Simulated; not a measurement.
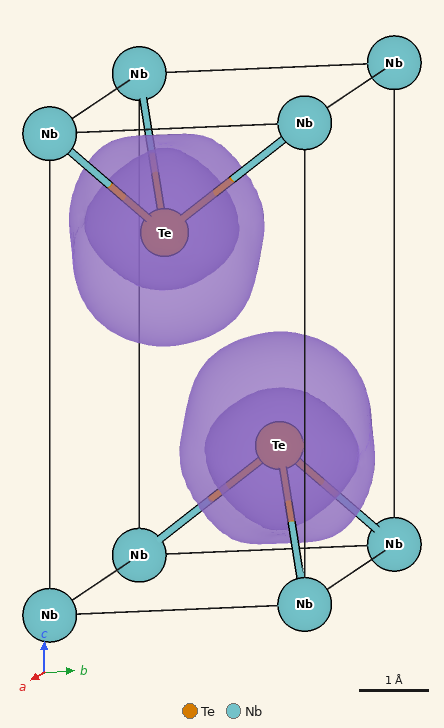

The picture shows: NbTe₂. Isosurface of the ELF at 0.55 (purple), seen slightly off an axis. Core shells and regions of very low density are left out. Sticks mark near contacts.

Space group P-3m1; a cell that goes back to a database of computed crystals (as listed there, or changed since), not necessarily the ambient phase; not relaxed (largest force 0.7 eV/Å); computed pressure about −7 GPa in this cell.

Computed with Kohn-Sham DFT of a periodic cell, LDA, built-in PAW.

In a PAW calculation such maps are meaningful between the atoms, not at the nuclei.

Describe the localisation domains.

The ELF exceeds this value in two regions wrapped around Te (the valence shell of each), counted in one cell of 3 atoms. Any copies at cell faces, edges or corners count once. Along the contacts the grid gives the following. Nb–Te (2.85 Å): the ELF peaks at about 0.65 in the valence shell of Te, 1.2 Å from its nucleus, and is about 0.50 at the midpoint.

Does the calculation give a band gap?

It has no gap at the Fermi level in this calculation; for some compounds with open d or f shells that is a failure of the functional, or of the magnetic order tried, and not a property.

A run of the LDA single point behind this (3 atoms in its input) took 4.2 s (wall time) on one thread of Intel Xeon at 2.3 GHz, with a peak memory of 0.43 GiB. The command was `dft run input.yaml --threads 1 --pin off --max-ram 3584MiB --backend cpu --events-out ev --progress --plain --runs-dir out`. The host was shared, and the program was a development build.
